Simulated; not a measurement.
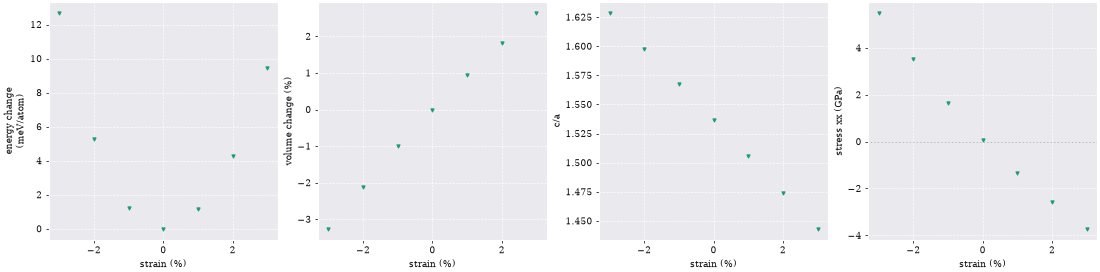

Calculation: energy, stress and cell of a relaxed crystal along a series of strains, atoms and what the cell freedom names relaxed within the symmetry; stress is positive in compression; plane waves with PAW datasets, Γ-centred k mesh; energies extrapolated to zero smearing. Level: r2SCAN, no spin polarisation.

wave cutoff 500 eV; k mesh 16×16×10; occupations Gaussian; smearing width 0.1 eV; strain kind biaxial in the ab plane; cell freedom length and tilt of c free.

Cell as given: a = 3.243 Å, b = 3.243 Å, c = 4.982 Å, α = 90.00°, β = 90.00°, γ = 90.00°; 4 atoms.

**Figure.** Energy change, volume change, c/a and stress xx against strain for ZrH, space group P4_2/mmc (No. 131).

The stress yy equals the stress xx.

The energy rises on both sides of the starting structure, which is therefore the lowest of these points. The energy change is 12.68 meV/atom at strain −3 % and 9.44 meV/atom at 3 %; the lowest computed point is at strain 0 % (0.00 meV/atom), and no other minimum shows. The volume change rises from −3.26 % at strain −3 % to 2.64 % at 3 %. The c/a falls from 1.6286 at strain −3 % to 1.4432 at 3 %. The stress xx falls from 5.49 GPa at strain −3 % to −3.72 GPa at 3 %, and changes sign near 0 %.

Wall-clock times with 4 atoms in the input: r2SCAN single point, 33 s; r2SCAN cell relaxation (6 runs), 2 to 3.1 min each. They ran on one thread of Arm Neoverse V1. Launch command: `dft run input.yaml --threads 1 --pin off --max-ram 2560MiB --backend cpu --events-out ev --progress --plain --runs-dir out`. Each time covers all that its run computed. The hosts were shared, so the times are rough. The program was a development build.
